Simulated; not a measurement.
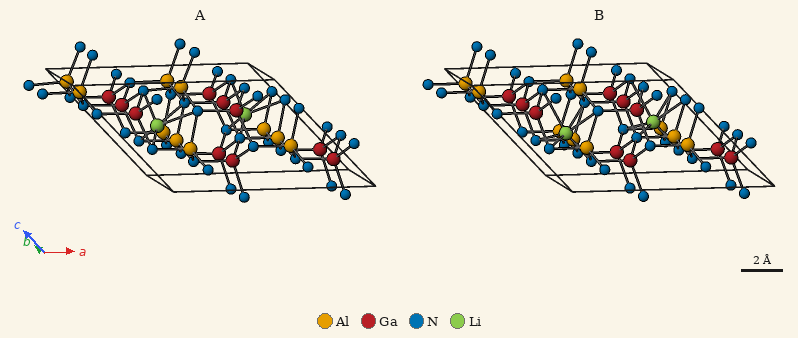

Two geometries of a defect cell of composition LiAl₄Ga₄N₈, drawn at one scale. One is the start of a relaxation, the other its converged end. Style: ball-and-stick. Shown: the larger cell on standard axes (2 times the calculation's cell) (origin shifted), from a free direction.

Method: DFT PBE, scalar-relativistic, plane waves, PAW. (plane-wave cutoff 420 eV; k-point mesh 2 × 2 × 2; occupations gaussian; smearing width 0.02 eV; mesh shifted by (0.5, 0.5, 0.5); collinear spin; atoms relaxed in a fixed cell; force threshold 0.02 eV/Å; at most 60 steps)

> Which of the two is the end point?

Structure A is the relaxed one. Case: Li interstitial, charge +0, atoms relaxed. The largest move is that of the Li atom, 0.63 Å roughly along [−1 0 3]. Largest moves by element: Li 0.63 Å, Al 0.14 Å, N 0.12 Å, Ga 0.11 Å. The lattice vectors keep their values. Among the contacts that change: Li–N 1.945 → 2.615 Å, Li–N 2.511 → 1.914 Å, Al–Li 1.814 → 2.327 Å, Ga–Li 2.776 → 2.353 Å. Near contacts open, among them: Li–N (1.95 → 2.61 Å). Bond angles that change, for instance: Ga–N–Li 87.4° → 72.7°, Ga–N–Li 161.7° → 176.1°, Ga–N–Li 122.3° → 133.1°. Over 7 geometry steps the energy falls by 2.312 eV per cell of the calculation. The largest force component goes from 5.6 to 0.0035 eV/Å. The program noted that the starting moments weren't kept.

Limits of the set-up: the k-point mesh may be coarse for a cell with partly filled bands; the periodic images lie only 6.0 Å apart, so the values are limited by the cell's size.

Cost: a run of the PBE relaxation behind this (17 atoms in its input) took 37 s of wall time on 4 threads of Intel Xeon Platinum 8259CL (Skylake/Cascade Lake), with a peak memory of 0.69 GiB. Launch command: `dft run input.yaml --threads 4 --pin off --max-ram 8192MiB --backend cpu --events-out ev --progress --plain --runs-dir out`. The host was shared, and the program was a development build.
